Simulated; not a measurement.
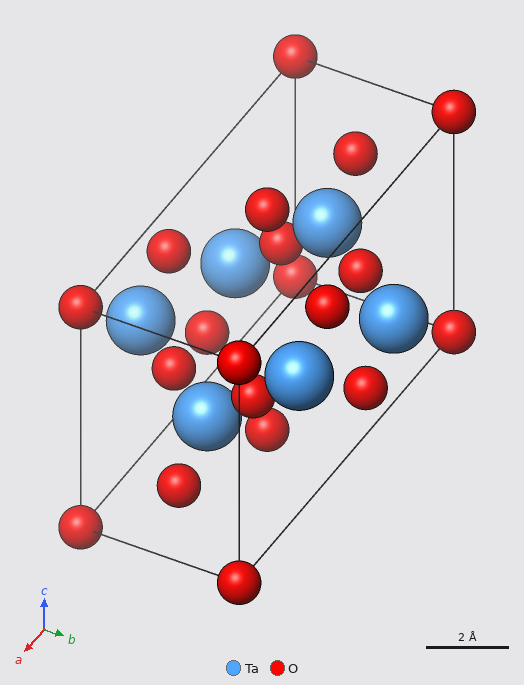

We look at a spheres-only model of the crystal from a general direction. The wireframe shows the conventional unit cell.

Ta₂O₅, space group C2/m (No. 12), a = 8.44 Å, b = 6.77 Å, c = 5.59 Å, α = 90.00°, β = 129.93°, γ = 90.00°.

Electronic-structure method: DFT, r2SCAN, plane waves, PAW. Parameters: plane-wave cutoff 500 eV, k-points about 0.24 Å⁻¹ apart, no spin polarisation.

> What is the electronic character?

An insulator at this level, with a gap of 3.69 eV, indirect; the smallest direct gap is 3.84 eV.

> State the hydrostatic pressure.

The computed pressure is 0.0 GPa, close to zero.

It goes back to a structure listed in the Materials Project. Earlier steps of the study may have refined or changed the cell and positions. It went into a calculation with the program.

Time and hardware: the r2SCAN single point behind this (7 atoms in its input) took 24 s of wall time on 4 threads of Intel Xeon at 2.5 GHz (Skylake/Cascade Lake), with a peak memory of 0.88 GiB. The host was shared, so the time is rough. The program was a development build.
